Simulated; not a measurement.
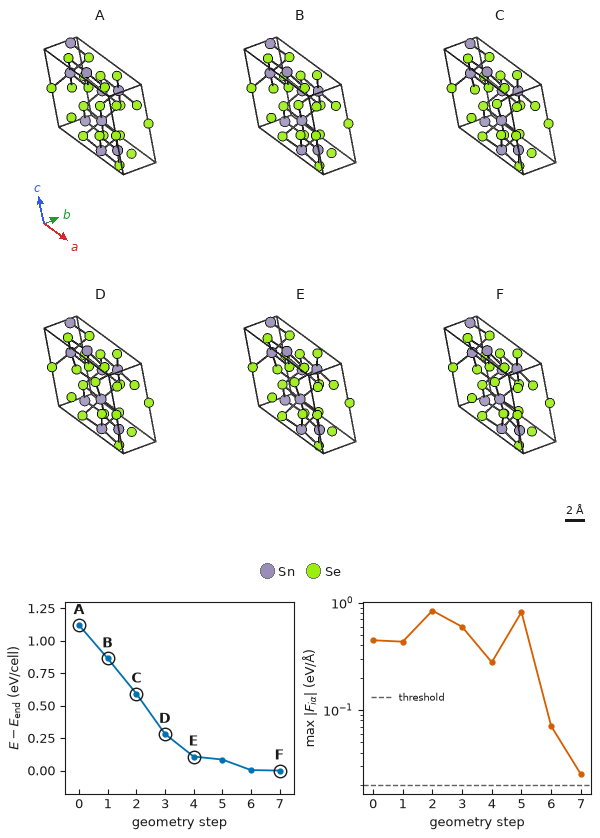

Frames of a relaxation of a defect cell of composition Sn7Se16, marked on the history of the run. The picture is a ball-and-stick view of the cell of the calculation (origin shifted), seen slightly off an axis.

Case: Sn vacancy after atom 3 has jumped, atoms relaxed.

The calculation used DFT PBE+D3(BJ), scalar-relativistic, plane waves, PAW. Settings: plane-wave cutoff 420 eV; k-point mesh 4 × 4 × 4; occupations gaussian; smearing width 0.05 eV; no spin polarisation; atoms relaxed in a fixed cell; force threshold 0.02 eV/Å; at most 50 steps.

What happens along the run?

The run was cut off at its time limit before the relaxation converged, so the last structure is only a point on the way. After 7 geometry steps the energy has fallen by 1.121 eV per cell of the calculation. The largest force component goes from 0.45 to 0.025 eV/Å. The largest moves, 0.62 Å, are those of Se atoms. Largest moves by element: Se 0.62 Å, Sn 0.24 Å. The cell stays as it was. Near-neighbour distances that change, for instance: Se–Se 3.590 → 2.403 Å, Se–Se 3.839 → 3.279 Å, Se–Sn 2.730 → 2.879 Å, Se–Sn 2.730 → 2.677 Å. New near contacts form: Se–Se (3.59 → 2.40 Å). Among the angles between lasting bonds that change: Se–Sn–Se 90.6° → 78.6°, Se–Sn–Se 180.0° → 169.3°, Se–Sn–Se 180.0° → 170.7°. From step 0 to 1: Se atoms move most (0.19 Å), energy −0.257 eV per cell of the calculation. From step 1 to 2: Se atoms move most (0.19 Å), energy −0.271 eV per cell of the calculation. From step 2 to 3: Se atoms move most (0.19 Å), energy −0.311 eV per cell of the calculation. From step 3 to 4: Se atoms move most (0.20 Å), energy −0.174 eV per cell of the calculation. From step 4 to 7: Se atoms move most (0.10 Å), energy −0.108 eV per cell of the calculation.

```csv
step,"E − E(0), meV/atom","largest force component, eV/Å"
0,0.00,0.4472
1,-11.16,0.4338
2,-22.94,0.8443
3,-36.46,0.5968
4,-44.04,0.2790
5,-45.02,0.8188
6,-48.56,0.0709
7,-48.72,0.0253
```

Time and hardware: the PBE+D3(BJ) relaxation behind this (23 atoms in its input) was stopped at its time limit after 4.9 min of wall time on 4 threads of Intel Xeon 6975P-C (Granite Rapids), with a peak memory of 4 GiB. Launch command: `dft run input.yaml --threads 4 --pin off --max-ram 9216MiB --backend cpu --events-out ev --progress --plain --runs-dir out`. The host was shared, so the time is rough. The program was a development build.
